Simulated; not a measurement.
# CuI: what the electrons do

Space group P-3m1. The cell comes from a database of computed structures, not from a measurement.

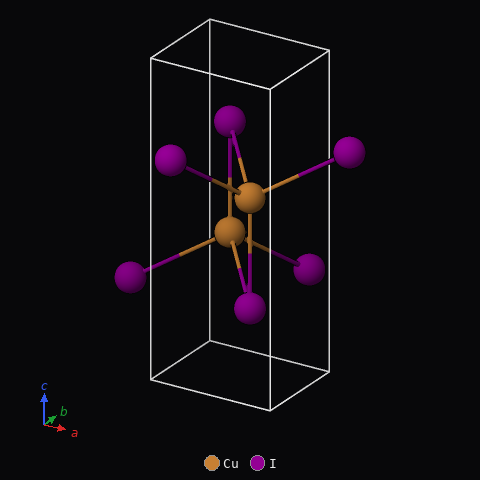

The conventional cell.

```xyz
4
Lattice="4.1286 0.0000 0.0000 -2.0643 3.5755 0.0000 0.0000 0.0000 7.4781" Properties=species:S:1:pos:R:3 pbc="T T T"
Cu    2.0643    1.1918    4.4117
Cu    0.0000    2.3837    3.0664
I     0.0000    2.3837    5.6441
I     2.0643    1.1918    1.8340
```

Computed with DFT PBE, scalar-relativistic, plane waves, PAW.

Core electrons are frozen (PAW), so the maps are meaningful between the atoms, not at the nuclei.

### 1. Bonding charge

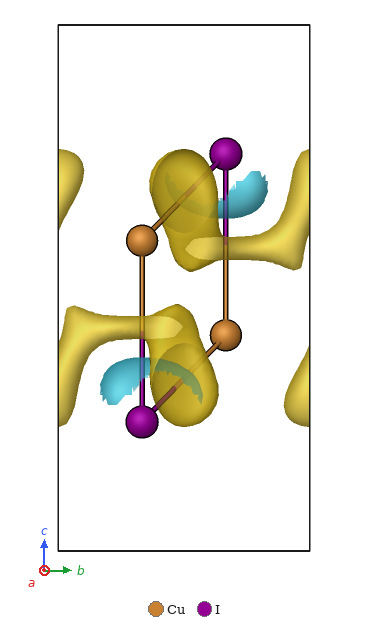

Deformation density (self-consistent density less superposed neutral spherical atoms): yellow surfaces at +0.03 and cyan ones at −0.03 e/Å³, in the conventional cell seen along the a axis (the regions close to the nuclei are left out). Cores are masked to 0.9 Å (Cu) and 0.9 Å (I).

**Where does charge go when the atoms form this crystal?**

Cu–I (2.58 Å): Δρ is +0.04 e/Å³ at the midpoint. Cu–Cu (2.74 Å): Δρ is +0.03 e/Å³ at the midpoint. Over the whole cell, outside the masked cores, the largest gain, 0.05 e/Å³, lies 1.3 Å from an iodine nucleus and 1.4 Å from a copper one, and the largest loss lies at the edge of the masked core of I. The rearranged charge, half the integral of |Δρ|, is about 0.15 e an atom. Bader charges: Cu +0.30 and I −0.30 e.

### 2. One group of states

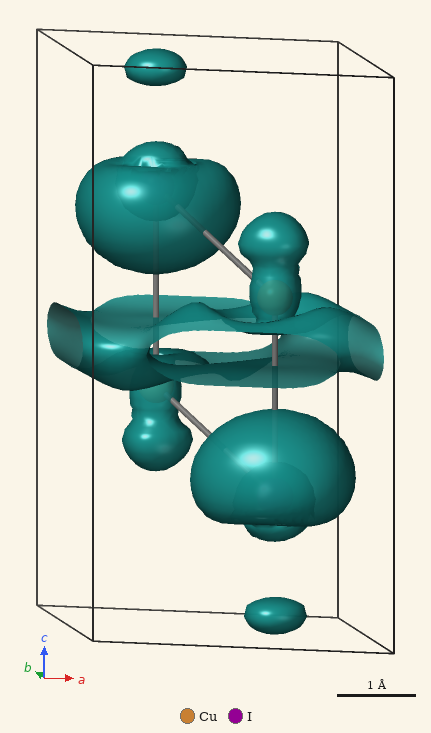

*Density of the Kohn–Sham states from +1.7 to +2.3 eV about the valence-band maximum (the bottom of the conduction band), scaled to one electron a cell: teal surface at 0.015 1/Å³, in the conventional cell seen slightly off an axis.*

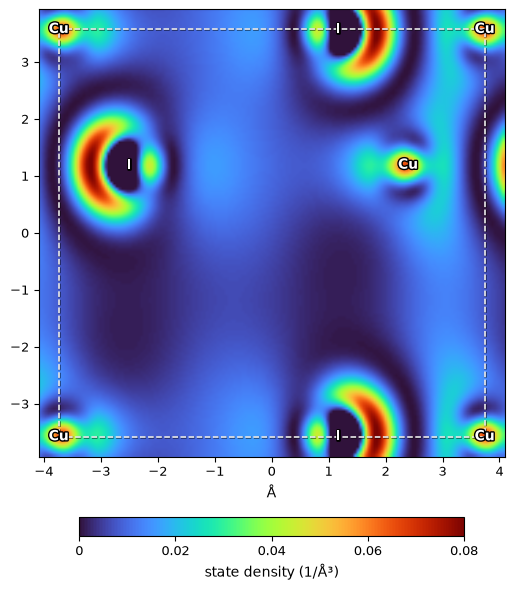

Second picture: a map on the (110) plane of the conventional cell.

**Which atoms and orbitals make up these states?**

Löwdin projections on the PAW files' atomic orbitals give Cu 4s (55 %), I 5p (30 %) and I 5s (15 %).
- In space (atomic cells sized by Bader volumes) the density divides as I about 70 % and Cu about 30 %. The two measures disagree here: the projection uses a minimal set of atomic orbitals, while the spatial cells share out diffuse density by volume.
- It nearly vanishes midway along the shortest Cu–I contact.

### 3. Moving an atom

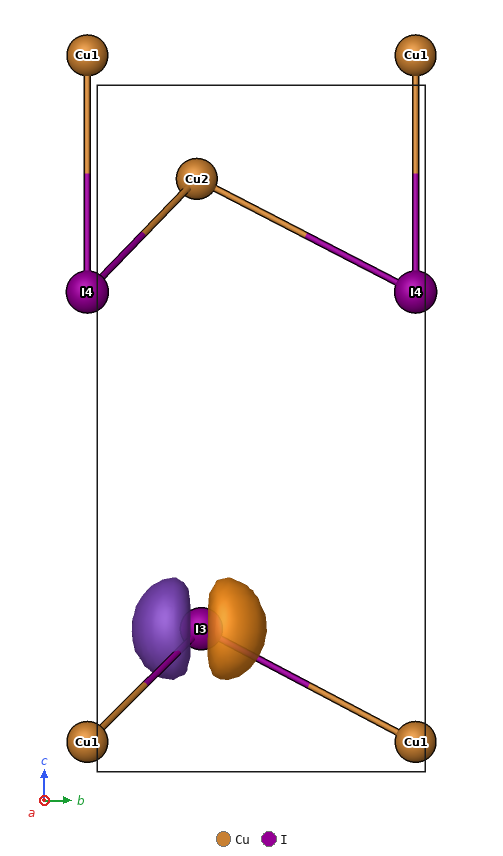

CuI: one atom of the 4-atom cell (and its periodic copies) was moved a little. Density after less density before, orange at +0.5 and purple at −0.5 e/Å³, seen along the a axis; cell a = 4.13 Å, b = 4.13 Å, c = 7.48 Å, α = 90.00°, β = 90.00°, γ = 120.00°. The lobes lie largely inside the PAW sphere, where the density is a smoothed one.

**Find the displaced atom and its direction.**

I3 moved towards the orange lobe, to the right in the picture. In the run the shift was 0.05 Å along [1 2 0] in the axes of the cell drawn.

**What restoring force does the calculation give for this move?**

The force on it changes by 0.09 eV/Å along the move, against it: a stiffness of about 1.7 eV/Å² for this sublattice shift.

### 4. Taking out a sublattice

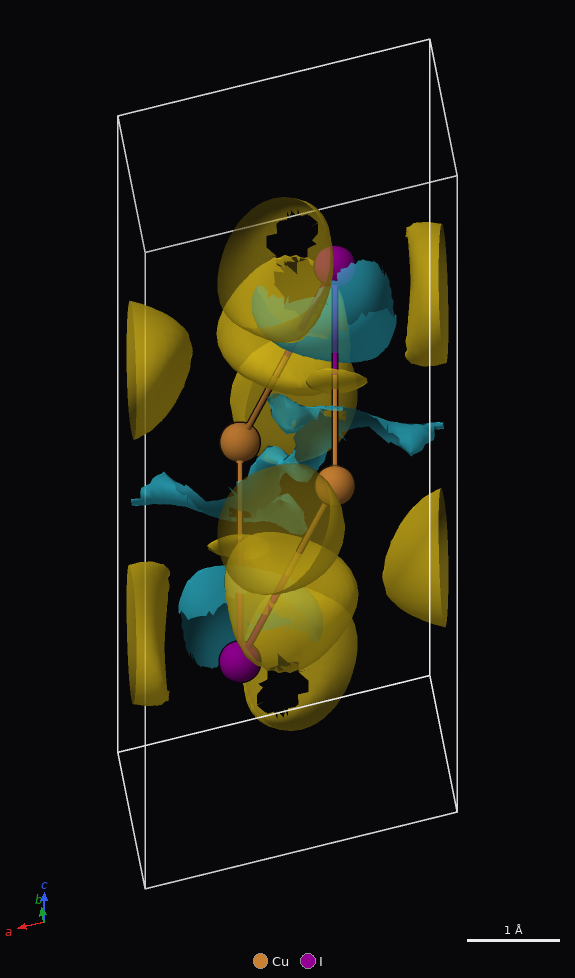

Density of the crystal less the densities of its Cu sublattice and of the rest (I), each computed alone with the atoms in place (the rest with spin, the Cu sublattice with): yellow surfaces at +0.02 and cyan ones at −0.02 e/Å³, in the conventional cell seen at an oblique angle (the regions close to the nuclei are left out). Cores are masked to 0.9 Å (Cu) and 0.9 Å (I).

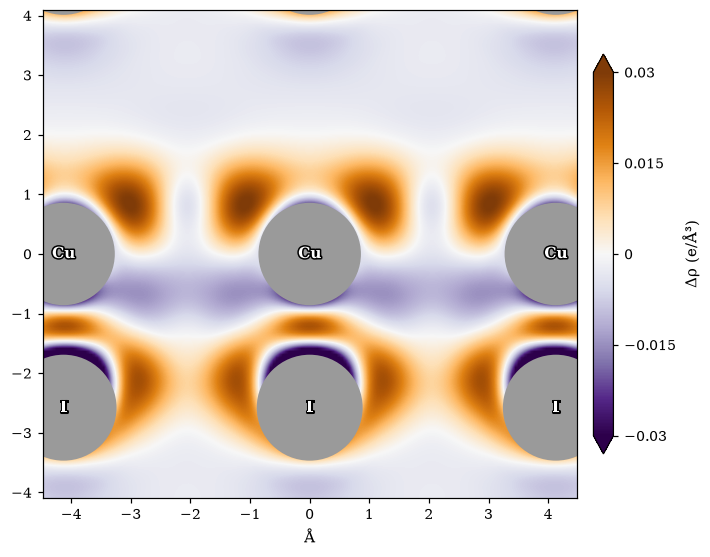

Also shown: a map on the (010) plane of the conventional cell, with grey discs over the atomic cores.

**What does the difference density show?**

Over the whole cell, outside the masked cores, the largest gain, 0.06 e/Å³, lies 1.3 Å from an iodine nucleus and 1.4 Å from a copper one, and the largest loss lies at the edge of the masked core of I.
About 0.3 e is rearranged for each Cu atom.
By Bader's partition Cu carries +0.30 e, so it gives electrons to the rest.

**What is E(crystal) − E(Cu sublattice) − E(rest) for each Cu atom?**

E(crystal) − E(Cu sublattice) − E(rest) is −2.8 eV for each Cu atom (negative: bound). The references are the frozen sublattices, not the elements, so this isn't a formation energy.

Run times: 5 timed runs behind this (inputs of 2 to 4 atoms) took 22 s to 2.3 min of wall time each (median 58 s), on one thread of Arm Neoverse N1. Launch command: `dft run input.yaml --threads 1 --pin off --max-ram 2560MiB --backend cpu --events-out ev --progress --plain --runs-dir out`. The hosts were shared with other jobs. The program was a development build.
